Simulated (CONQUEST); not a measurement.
## Run report: K, geometry relaxation (part 2 of 2)

The same run, continued: K (1 atom in the cell); Kohn-Sham DFT of a periodic cell, PBE, PseudoDojo NC PBE, no spin polarisation (CONQUEST 1.3); 4×4×4 k-mesh, fermi-dirac of 0.1 eV. The structure derives from a Materials Project entry. It belongs to a series of runs on one base structure; here: atoms of the box moved at random by about 0.05 A.

Geometry of the input (Å; fractional positions):
```
4.3104  0.0000  0.0000
0.0000  4.3104  0.0000
0.0000  0.0000  4.3104
K  0.0005  0.0033  0.0046
```

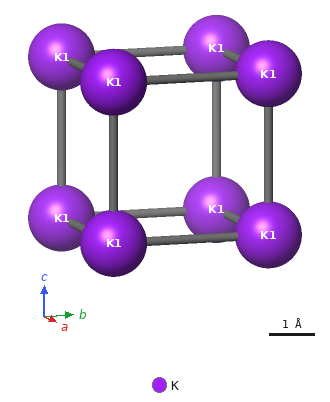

Fig. 1: The geometry at step 1 of the log (ball-and-stick view of the cell of the calculation, seen slightly off an axis; atoms are numbered from 1 in the order of the input).

The program's output, continued
```
      PulayMixSC: Reached SCF tolerance of  0.47681E-07 after      4 iterations
      | Number of electrons      =         9.000029
      | GS Energy as E-(1/2)TS   =       -30.034601033720694 Ha
      | Free Energy as E-TS      =       -30.034915525167371 Ha
      |* Harris-Foulkes energy   =       -30.034286542274018 Ha
      |* DFT total energy        =       -30.034286542279084 Ha
      get_E_and_F: Change in energy during last step of electronic optimisation:  0.34222E-07
      PulayMixSC: Starting Pulay mixing, A_up =  0.500 A_dn =  0.500
      PulayMixSC: Spin non-polarised calculation.
          Harris-Foulkes Energy            :       -30.029411815365862 Ha
          Free Energy (E-TS)               :       -30.030035467539609 Ha
      PulayMixSC: Pulay iteration     1 residual:              0.48444E-03
          Harris-Foulkes Energy            :       -30.029315461154994 Ha
          Free Energy (E-TS)               :       -30.029939132218260 Ha
      PulayMixSC: Pulay iteration     2 residual:              0.22440E-03
          Harris-Foulkes Energy            :       -30.029289478849591 Ha
          Free Energy (E-TS)               :       -30.029913169701917 Ha
      PulayMixSC: Pulay iteration     3 residual:              0.15039E-04
          Harris-Foulkes Energy            :       -30.029289564461262 Ha
          Free Energy (E-TS)               :       -30.029913261363962 Ha
      PulayMixSC: Pulay iteration     4 residual:              0.14718E-06
      PulayMixSC: Reached SCF tolerance of  0.14718E-06 after      4 iterations
      | Number of electrons      =         9.000018
      | GS Energy as E-(1/2)TS   =       -30.029601412912612 Ha
      | Free Energy as E-TS      =       -30.029913261363962 Ha
      |* Harris-Foulkes energy   =       -30.029289564461262 Ha
      |* DFT total energy        =       -30.029289564460861 Ha
      get_E_and_F: Change in energy during last step of electronic optimisation: -0.85612E-07
      PulayMixSC: Starting Pulay mixing, A_up =  0.500 A_dn =  0.500
      PulayMixSC: Spin non-polarised calculation.
          Harris-Foulkes Energy            :       -30.016402276206662 Ha
          Free Energy (E-TS)               :       -30.017023633276040 Ha
      PulayMixSC: Pulay iteration     1 residual:              0.13110E-02
          Harris-Foulkes Energy            :       -30.015755479663142 Ha
          Free Energy (E-TS)               :       -30.016376871322485 Ha
      PulayMixSC: Pulay iteration     2 residual:              0.60490E-03
          Harris-Foulkes Energy            :       -30.015580451798698 Ha
          Free Energy (E-TS)               :       -30.016201848373292 Ha
      PulayMixSC: Pulay iteration     3 residual:              0.38373E-04
          Harris-Foulkes Energy            :       -30.015580381054882 Ha
          Free Energy (E-TS)               :       -30.016201776067710 Ha
      PulayMixSC: Pulay iteration     4 residual:              0.79629E-06
      PulayMixSC: Reached SCF tolerance of  0.79629E-06 after      4 iterations
      | Number of electrons      =         9.000001
      | GS Energy as E-(1/2)TS   =       -30.015891078561296 Ha
      | Free Energy as E-TS      =       -30.016201776067710 Ha
      |* Harris-Foulkes energy   =       -30.015580381054882 Ha
      |* DFT total energy        =       -30.015580380727855 Ha
      get_E_and_F: Change in energy during last step of electronic optimisation:  0.70744E-07

      safemin_cell: Interpolating minimum

      PulayMixSC: Starting Pulay mixing, A_up =  0.500 A_dn =  0.500
      PulayMixSC: Spin non-polarised calculation.
          Harris-Foulkes Energy            :       -30.026041801966020 Ha
          Free Energy (E-TS)               :       -30.026664298545665 Ha
      PulayMixSC: Pulay iteration     1 residual:              0.13262E-02
          Harris-Foulkes Energy            :       -30.025346326578443 Ha
          Free Energy (E-TS)               :       -30.025968785853998 Ha
      PulayMixSC: Pulay iteration     2 residual:              0.61251E-03
          Harris-Foulkes Energy            :       -30.025158308546512 Ha
          Free Energy (E-TS)               :       -30.025780740967232 Ha
      PulayMixSC: Pulay iteration     3 residual:              0.36443E-04
          Harris-Foulkes Energy            :       -30.025158335447031 Ha
          Free Energy (E-TS)               :       -30.025780772955667 Ha
      PulayMixSC: Pulay iteration     4 residual:              0.86414E-06
      PulayMixSC: Reached SCF tolerance of  0.86414E-06 after      4 iterations
      | Number of electrons      =         9.000012
      | GS Energy as E-(1/2)TS   =       -30.025469554201351 Ha
      | Free Energy as E-TS      =       -30.025780772955667 Ha
      |* Harris-Foulkes energy   =       -30.025158335447031 Ha
      |* DFT total energy        =       -30.025158335110746 Ha

      force: Forces on atoms (Ha/a0)
      force:  Atom   X              Y              Z
      force:     1   0.0000033458  -0.0000038406  -0.0000104609

      force: Maximum force :        0.00001046(Ha/a0) on atom         1 in z direction
      force: Force Residual:        0.00001164 Ha/a0
      force: Total stress:         -4.85521862    -4.85391024    -4.85419633 GPa
      force: Average pressure:      4.85444173 GPa

      get_E_and_F: Change in energy during last step of electronic optimisation: -0.26901E-07
      safemin_cell: exit after   10 iterations with enthalpy      -29.9695739962 Ha

    cell_cg_run: simulation cell dimensions:
           6.88880 a0 x      6.89008 a0 x      6.89083 a0

    GeomOpt - Iter:    1 MaxStr:   0.14608976 GPa H:     -29.96957400 Ha dH:  -0.02316409Ha

    Maximum stress:                0.14608976 GPa
    Stress tolerance:              0.20000000 GPa
    Change in stress:             -4.53692534 GPa
    Enthalpy change:              -0.02316409 Ha
    Enthalpy tolerance:            0.00001000 Ha

      safemin_cell: seeking bracketing triplet of points

      PulayMixSC: Starting Pulay mixing, A_up =  0.500 A_dn =  0.500
      PulayMixSC: Spin non-polarised calculation.
          Harris-Foulkes Energy            :       -30.024750538960628 Ha
          Free Energy (E-TS)               :       -30.025372892874099 Ha
      PulayMixSC: Pulay iteration     1 residual:              0.48499E-04
          Harris-Foulkes Energy            :       -30.024749566339565 Ha
          Free Energy (E-TS)               :       -30.025371918457200 Ha
      PulayMixSC: Pulay iteration     2 residual:              0.22381E-04
          Harris-Foulkes Energy            :       -30.024749226529934 Ha
          Free Energy (E-TS)               :       -30.025371573298127 Ha
      PulayMixSC: Pulay iteration     3 residual:              0.13830E-05
          Harris-Foulkes Energy            :       -30.024749350500620 Ha
          Free Energy (E-TS)               :       -30.025371706461652 Ha
      PulayMixSC: Pulay iteration     4 residual:              0.11875E-07
      PulayMixSC: Reached SCF tolerance of  0.11875E-07 after      4 iterations
      | Number of electrons      =         9.000011
      | GS Energy as E-(1/2)TS   =       -30.025060528481138 Ha
      | Free Energy as E-TS      =       -30.025371706461652 Ha
      |* Harris-Foulkes energy   =       -30.024749350500620 Ha
      |* DFT total energy        =       -30.024749350502930 Ha
      get_E_and_F: Change in energy during last step of electronic optimisation: -0.12397E-06
      PulayMixSC: Starting Pulay mixing, A_up =  0.500 A_dn =  0.500
      PulayMixSC: Spin non-polarised calculation.
          Harris-Foulkes Energy            :       -30.024540782289385 Ha
          Free Energy (E-TS)               :       -30.025163092031374 Ha
      PulayMixSC: Pulay iteration     1 residual:              0.24540E-04
          Harris-Foulkes Energy            :       -30.024540512470324 Ha
          Free Energy (E-TS)               :       -30.025162820549564 Ha
      PulayMixSC: Pulay iteration     2 residual:              0.11325E-04
          Harris-Foulkes Energy            :       -30.024540564211495 Ha
          Free Energy (E-TS)               :       -30.025162881507637 Ha
      PulayMixSC: Pulay iteration     3 residual:              0.70298E-06
      PulayMixSC: Reached SCF tolerance of  0.70298E-06 after      3 iterations
      | Number of electrons      =         9.000011
      | GS Energy as E-(1/2)TS   =       -30.024851722859566 Ha
      | Free Energy as E-TS      =       -30.025162881507637 Ha
      |* Harris-Foulkes energy   =       -30.024540564211495 Ha
      |* DFT total energy        =       -30.024540564148044 Ha
      get_E_and_F: Change in energy during last step of electronic optimisation: -0.51741E-07

      safemin_cell: Interpolating minimum

      PulayMixSC: Starting Pulay mixing, A_up =  0.500 A_dn =  0.500
      PulayMixSC: Spin non-polarised calculation.
          Harris-Foulkes Energy            :       -30.024725274709454 Ha
          Free Energy (E-TS)               :       -30.025347621321242 Ha
      PulayMixSC: Pulay iteration     1 residual:              0.22153E-04
          Harris-Foulkes Energy            :       -30.024725113035419 Ha
          Free Energy (E-TS)               :       -30.025347461441303 Ha
      PulayMixSC: Pulay iteration     2 residual:              0.10221E-04
          Harris-Foulkes Energy            :       -30.024725179774080 Ha
          Free Energy (E-TS)               :       -30.025347536468058 Ha
      PulayMixSC: Pulay iteration     3 residual:              0.62910E-06
      PulayMixSC: Reached SCF tolerance of  0.62910E-06 after      3 iterations
      | Number of electrons      =         9.000012
      | GS Energy as E-(1/2)TS   =       -30.025036358121071 Ha
      | Free Energy as E-TS      =       -30.025347536468058 Ha
      |* Harris-Foulkes energy   =       -30.024725179774080 Ha
      |* DFT total energy        =       -30.024725179809245 Ha

      force: Forces on atoms (Ha/a0)
      force:  Atom   X              Y              Z
      force:     1  -0.0000152556  -0.0000765871  -0.0001069703

      force: Maximum force :        0.00010697(Ha/a0) on atom         1 in z direction
      force: Force Residual:        0.00013244 Ha/a0
      force: Total stress:         -4.99588910    -4.99681833    -4.99908171 GPa
      force: Average pressure:      4.99726305 GPa

      get_E_and_F: Change in energy during last step of electronic optimisation: -0.66739E-07
      safemin_cell: exit after    3 iterations with enthalpy      -29.9695816796 Ha

    cell_cg_run: simulation cell dimensions:
           6.87064 a0 x      6.87175 a0 x      6.87254 a0

    GeomOpt - Iter:    2 MaxStr:   0.00411090 GPa H:     -29.96958168 Ha dH:  -0.00000768Ha

    Maximum stress:                0.00411090 GPa
    Stress tolerance:              0.20000000 GPa
    Change in stress:             -0.10401313 GPa
    Enthalpy change:              -0.00000768 Ha
    Enthalpy tolerance:            0.00001000 Ha

    GeomOpt converged in    2 iterations
    cell_cg_run:Enthalpy change below threshold:         -0.00000768 Ha
    cell_cg_run:Maximum stress below threshold:           0.00411090 GPa

    cell_cg_run: final simulation box dimensions are:
             6.87064 a0 x      6.87175 a0 x      6.87254 a0

    BIBLIOGRAPHY: Please consider citing the following references in the conquest.bib file

    CONQUEST:         Bowler2002pt, Miyazaki2004, Nakata2020
    Basis:            Bowler2019
    DM:               Bowler:2006xr
    Pseudopotentials: Hamann2013, Bowler2019
    XC functional:    Perdew1996
```

File coords.dat
```
    8.1455501129     0.0000000000     0.0000000000
    0.0000000000     8.1455501129     0.0000000000
    0.0000000000     0.0000000000     8.1455501129
1
  0.0005430000   0.0032770000   0.0045580000 1 T T T
```

Trajectory as extended XYZ (Å, eV, eV/Å), 3 frames, from step=0 to step=2
```
1
Lattice="4.3104 0.0000 0.0000 0.0000 4.3104 0.0000 0.0000 0.0000 4.3104" Properties=species:S:1:pos:R:3:forces:R:3 step=0 energy=-817.38266
K     0.0023    0.0141    0.0196   -0.0033  -0.0189  -0.0247
1
Lattice="3.6454 0.0000 0.0000 0.0000 3.6461 0.0000 0.0000 0.0000 3.6465" Properties=species:S:1:pos:R:3:forces:R:3 step=1 energy=-817.02618
K     0.0020    0.0119    0.0166    0.0002  -0.0002  -0.0005
1
Lattice="3.6358 0.0000 0.0000 0.0000 3.6364 0.0000 0.0000 0.0000 3.6368" Properties=species:S:1:pos:R:3:forces:R:3 step=2 energy=-817.01439
K     0.0020    0.0119    0.0166   -0.0008  -0.0039  -0.0055
```

Launch command: `Conquest`.
